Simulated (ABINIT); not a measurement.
Consider NbCo₂.

Input

```
# Pseudopotentials
pp_dirpath "./"
pseudos "Nb.GGA_PBE-JTH.xml, Co.GGA_PBE-JTH.xml"

# Structure
acell 9.0516772776 9.0516772776 9.0516772776
rprim
     0.0000000000     0.7071067812     0.7071067812
     0.7071067812     0.0000000000     0.7071067812
     0.7071067812     0.7071067812     0.0000000000
ntypat 2
znucl 41 27
natom 6
typat 1 1 2 2 2 2
xred
     0.7500000000     0.7500000000     0.7500000000
     0.5000000000     0.5000000000     0.5000000000
     0.1250000000     0.6250000000     0.1250000000
     0.1250000000     0.1250000000     0.6250000000
     0.6250000000     0.1250000000     0.1250000000
     0.1250000000     0.1250000000     0.1250000000

# Plane-wave basis
ecut 26.0
pawecutdg 48.0
pawxcdev 0

# k points
kptopt 1
ngkpt 7 7 7
nshiftk 1
shiftk 0.0 0.0 0.0

# Exchange and correlation
ixc 11

# Bands and occupations
nband 59
occopt 3
tsmear 0.05 eV

# Spin
nsppol 2
spinat
     0.0000000000     0.0000000000     0.0000000000
     0.0000000000     0.0000000000     0.0000000000
     0.0000000000     0.0000000000     5.0000000000
     0.0000000000     0.0000000000     5.0000000000
     0.0000000000     0.0000000000     5.0000000000
     0.0000000000     0.0000000000     5.0000000000

# SCF cycle
nstep 100
tolvrs 1.0e-9

# Output
iomode 3
prtwf 0
prteig 0
prtebands 0
enunit 2
prtden 1
prtvha 1
prtvclmb 1
prtpot 1
```

Run with:

```sh
mpirun --bind-to none -np 4 abinit run.abi > log 2>&1
```

Below, planes, directions and counts refer to the conventional cell (a = 6.77 Å, b = 6.77 Å, c = 6.77 Å, α = 90.00°, β = 90.00°, γ = 90.00°).

Space group Fd-3m; computed pressure about −4 GPa in this cell; spin-polarised.

Method: Kohn-Sham DFT of a periodic cell, PBE, JTH PAW PBE v2.0 in ABINIT 10.8.3.

Q: Predict the valence pseudo-density between the atoms.

A: Co–Co (2.39 Å): the density is about 0.4 e/Å³ at the midpoint.
Nb–Co (2.81 Å): ρ at the midpoint is about 0.27 e/Å³.
Nb–Nb (2.93 Å): ρ at the midpoint is about 0.23 e/Å³.

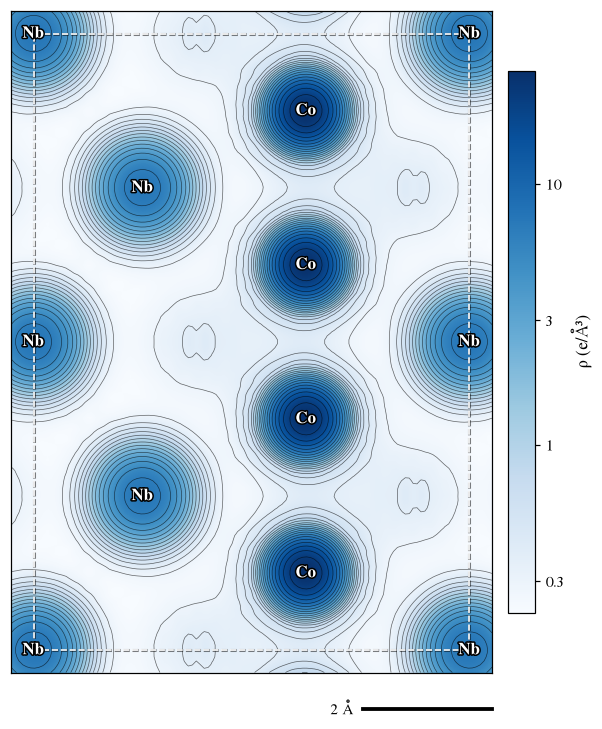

Computed valence pseudo-density on the (011) plane of the conventional cell. 

The density is the valence pseudo-density of a PAW calculation; it isn't the true density close to the nuclei.

The PBE single point behind this (6 atoms in its input) needed 4.5 min (wall time) on 4 MPI ranks of Arm Neoverse V2. The host was shared with other jobs, which can slow a run.
